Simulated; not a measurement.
# Calculations on CoO

**1. Relaxation**

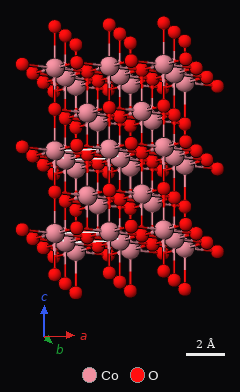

Starting structure of crystalline CoO (set up in I4/mmm). A ball-and-stick model of the conventional cell (2 times the calculation's cell), repeated 2 × 2 × 2 with one cell outlined, seen from a free direction. Lengths and directions refer to the drawn axes.

Case: volume × 0.97, shape and atoms relaxed.

Method: DFT PBE+U, scalar-relativistic, plane waves, PAW.

Input file:
```yaml
crystal:
  lattice:
    - [-1.4837070096, 1.4837070096, 2.2424872705]
    - [1.4837070096, -1.4837070096, 2.2424872705]
    - [1.4837070096, 1.4837070096, -2.2424872705]
  atoms:
    - { symbol: Co, position: [0.0, 0.0, 0.0], spin: 2.84 }
    - { symbol: O, position: [0.5, 0.5, 0.0], spin: 0.26 }
basis:
  ecutwfc: 420
kpoints:
  mp_grid: { grid: [16, 16, 16] }
hamiltonian:
  xc: pbe
  hubbard: { sites: [{ species: Co, l: d, u_eff: 3.32 }] }
scf:
  occupations: { method: gaussian, width: 0.01 }
output:
  forces: true
  stress: true
  eigenvalues: true
  populations: true
  write_density: true
  write_potential: true
  elf: true
  volumetric_format: npy
magnetization:
  spin_polarized: true
relax:
  adjacent_minimum: "off"
  f_tol: 0.01
  max_steps: 30
  cell: { stress_tol: 0.1, fix: [volume] }
```

Launched with:
```bash
dft run input.yaml --threads 1 --pin off --max-ram 2560MiB --backend cpu --events-out ev --progress --plain --runs-dir out
```

Question: Predict the outcome.

Answer: The atoms keep their places relative to the cell (all moves are under 0.005 Å). The drawn cell changes at constant volume: a = b 2.967 → 2.975 Å (+0.3 %), c 4.485 → 4.462 Å (−0.5 %). Some distances before and after: Co1–O2 2.242 → 2.231 Å, Co1–O2 (another image) 2.098 → 2.104 Å. The space group stays I4/mmm (No. 139). The energy falls by 0.5 meV per cell of the calculation in 2 accepted moves (3 points after the start). All forces vanish by symmetry, so only the cell relaxes. Pressure: 5.58 GPa at the start and 5.32 GPa at the end. The SCF was repeated once at an unchanged geometry on a basis and grid sized afresh for the cell, which shifted the energy by less than 0.05 meV per cell of the calculation at most. Cost: 2 min on 1 thread of Arm Neoverse V1, with other jobs on the host, peak memory 0.6 GiB.

**2. Relaxation**

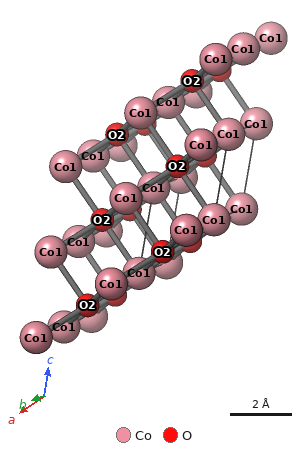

This is the input geometry for a relaxation of a crystal of CoO (set up in I4/mmm). Style: ball-and-stick. Shown: the cell of the calculation, repeated 2 × 2 × 2 with one cell outlined, from a free direction.

Case: volume × 1.03, shape and atoms relaxed.

All numbers below come from an electronic-structure code, DFT PBE+U, scalar-relativistic, plane waves, PAW.

The input:
```yaml
crystal:
  lattice:
    - [-1.5136889664, 1.5136889664, 2.2878022525]
    - [1.5136889664, -1.5136889664, 2.2878022525]
    - [1.5136889664, 1.5136889664, -2.2878022525]
  atoms:
    - { symbol: Co, position: [0.0, 0.0, 0.0], spin: 2.84 }
    - { symbol: O, position: [0.5, 0.5, 0.0], spin: 0.26 }
basis:
  ecutwfc: 420
kpoints:
  mp_grid: { grid: [16, 16, 16] }
hamiltonian:
  xc: pbe
  hubbard: { sites: [{ species: Co, l: d, u_eff: 3.32 }] }
scf:
  occupations: { method: gaussian, width: 0.01 }
output:
  forces: true
  stress: true
  eigenvalues: true
  populations: true
  write_density: true
  write_potential: true
  elf: true
  volumetric_format: npy
magnetization:
  spin_polarized: true
relax:
  adjacent_minimum: "off"
  f_tol: 0.01
  max_steps: 30
  cell: { stress_tol: 0.1, fix: [volume] }
```

Launched with:
```bash
dft run input.yaml --threads 1 --pin off --max-ram 2560MiB --backend cpu --events-out ev --progress --plain --runs-dir out
```

### Where does the relaxation end?

The energy falls by 0.3 meV per atom in 2 accepted moves (3 points after the start). All forces vanish by symmetry, so only the cell relaxes. The pressure goes from −4.74 to −4.43 GPa. At 1 point the geometry stayed and the basis and grid were re-selected for the new cell (energy shift of less than 0.05 meV per atom at most each time). No atom moves by more than 0.005 Å relative to the cell. The drawn cell changes at constant volume: a = b = c 3.133 → 3.139 Å (+0.2 %), α 122.2° → 122.5°, β 122.2° → 122.5°, γ 86.2° → 85.7°. Among the contacts that change: Co1–O2 2.288 → 2.302 Å, Co1–O2 (another image) 2.141 → 2.134 Å. The space group stays I4/mmm (No. 139).

History of the run:

```
step  E − E(0), meV/atom  pressure, GPa                      note
   0                0.00          -4.74                          
   1               -0.12          -4.67                          
   2               -0.28          -4.44                          
   3               -0.31          -4.43  same geometry, new basis
```

**3. A change**

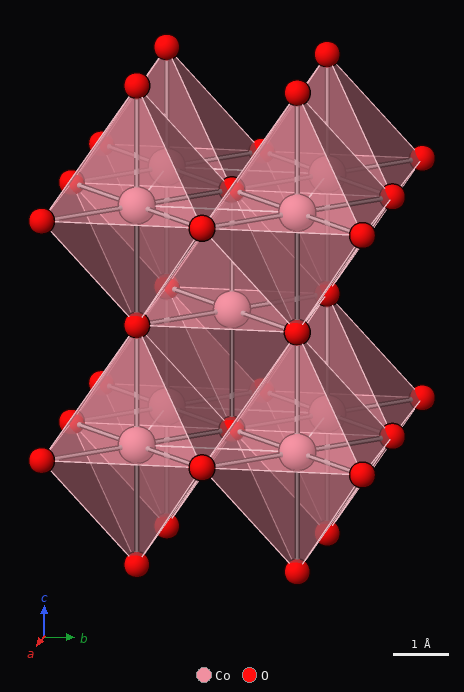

Reference structure: solid CoO (set up in I4/mmm). The picture is a polyhedral view of the conventional cell (2 times the calculation's cell), seen slightly off an axis. Lengths and directions refer to the drawn axes.

The calculation used DFT PBE+U, scalar-relativistic, plane waves, PAW. Settings: plane-wave cutoff 420 eV; k-point mesh 16 × 16 × 16; occupations gaussian; smearing width 0.01 eV; U Co 3.32 eV; collinear spin.

Change: The volume is changed by −6.0 %. The cell's shape and the atoms are relaxed at that volume.

Question: What does the calculation give for the changed structure?

Answer: Cell: a = b 2.998 → 2.950 Å (−1.6 %), c 4.531 → 4.398 Å (−2.9 %). Volume −6.0 %. No atom moves by more than 0.005 Å relative to the cell. Near-neighbour distances before and after: Co–O 2.265 → 2.199 Å, Co–O 2.120 → 2.086 Å. The space group stays I4/mmm (No. 139). Energy change: +20.8 meV per atom. Pressure: 0.0 GPa before, 11.5 GPa after. The absolute magnetisation per cell goes from 3.00 to 2.99 μB (net moment 3.00 and 2.99 μB).

The changed structure in the same view:

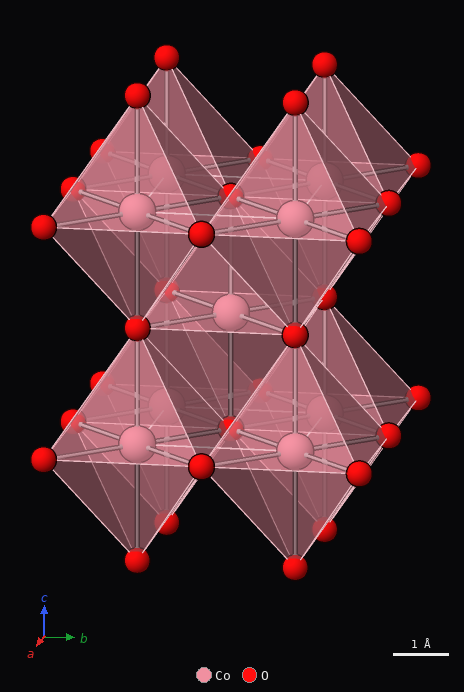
